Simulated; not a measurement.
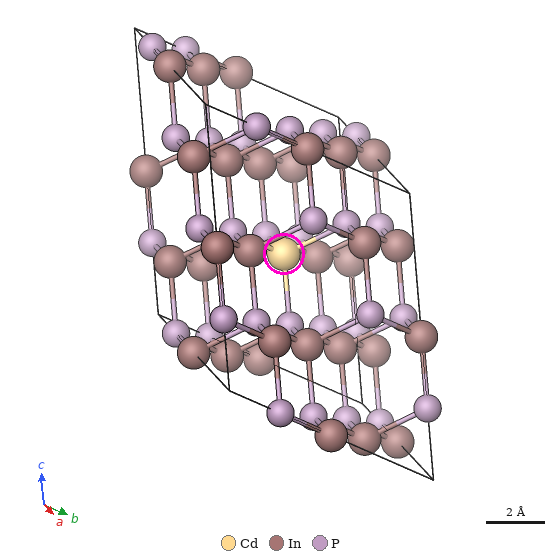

An orthographic ball-and-stick view of the structure, slightly off an axis. The parallelepiped is the supercell. The host is InP, in a cell of 32 sites, and the cell is neutral. A ring marks the defect's site.

Q: Which defect is modelled here, and what are its neighbours?

A: Cadmium on an indium site (a substitutional impurity). It is bonded to four P in a tetrahedral arrangement at about 2.5 Å.

The atoms were relaxed in the host's cell with DFT LDA, scalar-relativistic, plane waves, PAW.

Cost: the LDA relaxation behind this (32 atoms in its input) took 8.8 min of wall time on 4 threads of Intel Xeon at 2.1 GHz (Emerald Rapids), with a peak memory of 3.1 GiB. The machine was shared, and the program was a development build.
